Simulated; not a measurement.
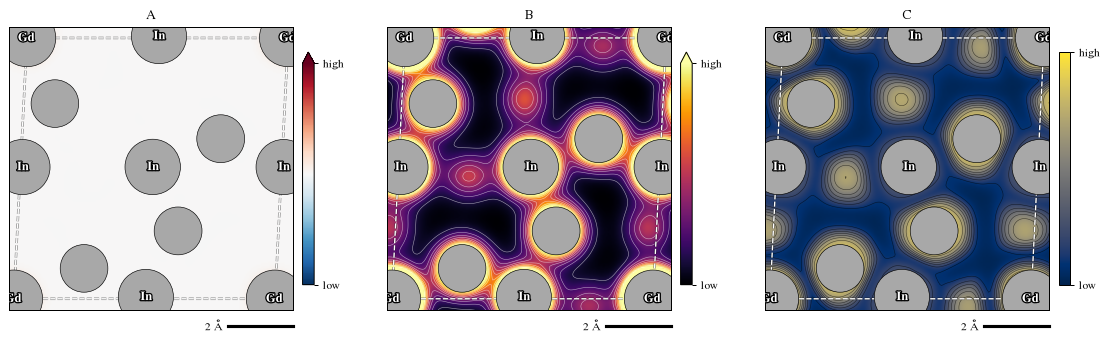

GdIn15O24 (cell with a defect): 3 fields on the (010) plane of the calculation cell, with unlabelled colour scales. Grey discs cover the atomic cores.

Spin-polarised.

Theory: DFT PBEsol, scalar-relativistic, plane waves, PAW.

```cif
data_structure
_symmetry_space_group_name_H-M 'P 1'
_symmetry_Int_Tables_number 1
_cell_length_a 7.9998
_cell_length_b 7.9998
_cell_length_c 7.9998
_cell_angle_alpha 87.113
_cell_angle_beta 87.113
_cell_angle_gamma 87.113
_cell_volume 510.08
loop_
_atom_site_label
_atom_site_type_symbol
_atom_site_fract_x
_atom_site_fract_y
_atom_site_fract_z
_atom_site_occupancy
Gd1 Gd 0.63663 0.63663 0.63663 1
In1 In 0.14188 0.14264 0.64189 1
In2 In 0.14264 0.64189 0.14188 1
In3 In 0.64189 0.14188 0.14264 1
In4 In 0.85817 0.85817 0.85817 1
In5 In 0.35543 0.35411 0.85951 1
In6 In 0.35411 0.85951 0.35543 1
In7 In 0.85951 0.35543 0.35411 1
In8 In 0.35682 0.35682 0.35682 1
In9 In 0.85969 0.85905 0.35516 1
In10 In 0.85905 0.35516 0.85969 1
In11 In 0.35516 0.85969 0.85905 1
In12 In 0.14225 0.14225 0.14225 1
In13 In 0.64384 0.64345 0.14134 1
In14 In 0.64345 0.14134 0.64384 1
In15 In 0.14134 0.64384 0.64345 1
O1 O 0.60221 0.25197 0.39949 1
O2 O 0.10107 0.74867 0.39693 1
O3 O 0.10303 0.24866 0.89798 1
O4 O 0.60106 0.75489 0.90122 1
O5 O 0.25197 0.39949 0.60221 1
O6 O 0.75489 0.90122 0.60106 1
O7 O 0.74867 0.39693 0.10107 1
O8 O 0.24866 0.89798 0.10303 1
O9 O 0.39949 0.60221 0.25197 1
O10 O 0.89798 0.10303 0.24866 1
O11 O 0.90122 0.60106 0.75489 1
O12 O 0.39693 0.10107 0.74867 1
O13 O 0.38675 0.75784 0.60088 1
O14 O 0.89858 0.25407 0.60191 1
O15 O 0.89983 0.75215 0.10065 1
O16 O 0.39739 0.24741 0.10351 1
O17 O 0.60088 0.38675 0.75784 1
O18 O 0.10065 0.89983 0.75215 1
O19 O 0.10351 0.39739 0.24741 1
O20 O 0.60191 0.89858 0.25407 1
O21 O 0.75784 0.60088 0.38675 1
O22 O 0.24741 0.10351 0.39739 1
O23 O 0.25407 0.60191 0.89858 1
O24 O 0.75215 0.10065 0.89983 1
```

> The panels show electron localisation function, spin density and valence pseudo-density in some order. Assign them.

Panel A: spin density (confined to the magnetic sites and close to zero elsewhere). Panel B: valence pseudo-density. Panel C: electron localisation function.

The PBEsol relaxation behind this (40 atoms in its input) needed 73 s (wall time) on 8 threads of Arm Neoverse V2, with a peak memory of 2.4 GiB. Command: `dft run input.yaml --threads 8 --pin off --max-ram 16384MiB --backend cpu --events-out ev --progress --plain --runs-dir out`. The host was shared, so the time is rough. The program was a development build.
